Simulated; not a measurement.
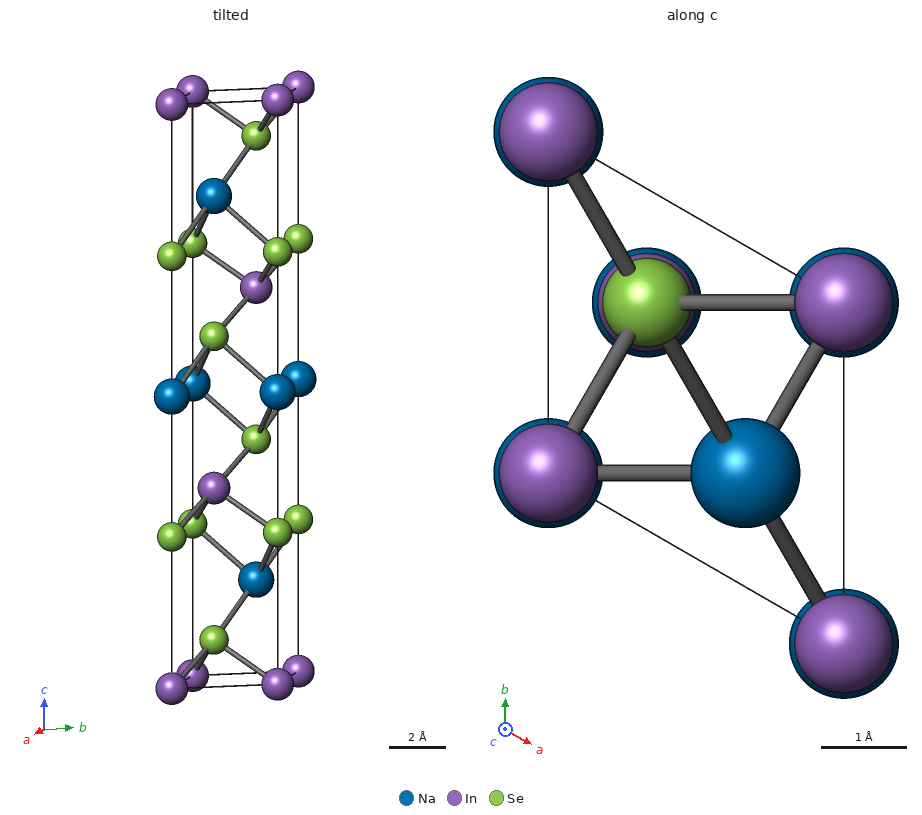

This ball-and-stick model is shown slightly off an axis and along the c axis. The edges of the conventional unit cell are marked.

NaInSe2, α-NaFeO₂ type, space group R-3m (No. 166), a = 4.038 Å, b = 4.038 Å, c = 21.179 Å, α = 90.00°, β = 90.00°, γ = 120.00°. Its origin is a structure as deposited in the Crystallography Open Database. Earlier steps of the study may have refined or changed the cell and positions. It was the input of a calculation with the program.

This one geometry was computed with an electronic-structure code (DFT, plane waves, PAW) at four levels of theory: r2SCAN, PBE with spin-orbit coupling, PBEsol and PBE.

### Which level gives the highest pressure at this volume, and what does that say about its equilibrium volume?

Highest: PBE with spin-orbit coupling (0.0 GPa) and PBE (0.0 GPa), which points to the largest equilibrium volume. Lowest, with the smallest volume: PBEsol (-2.3 GPa). Levels within 0.5 GPa of each other can't be told apart.

### How does the band gap change with the level of theory?

PBEsol: a gap of 0.88 eV, indirect; PBE with spin-orbit coupling: a gap of 0.93 eV, indirect; PBE: a gap of 0.98 eV, indirect; r2SCAN: a gap of 1.49 eV, indirect.

### Collect the results in a table.

| level | cutoff (eV) | k-mesh of the run's cell | gap (eV) | pressure (GPa) |
| --- | --- | --- | --- | --- |
| r2SCAN | 500 | 9×9×9 | 1.49 | -1.7 |
| PBE with spin-orbit coupling | 420 | 9×9×9 | 0.93 | 0.0 |
| PBEsol | 420 | 9×9×9 | 0.88 | -2.3 |
| PBE | 420 | 9×9×9 | 0.98 | 0.0 |

Gaps are taken on the k-mesh or band path of each run.

Wall times with 4 atoms in the input: PBEsol single point, 74 s; PBE single point, 74 s; r2SCAN single point, 2.4 min; PBE single point with spin-orbit coupling, 3.3 min. They ran on one thread (processor not recorded). Each time covers all that its run computed. The program was a development build.
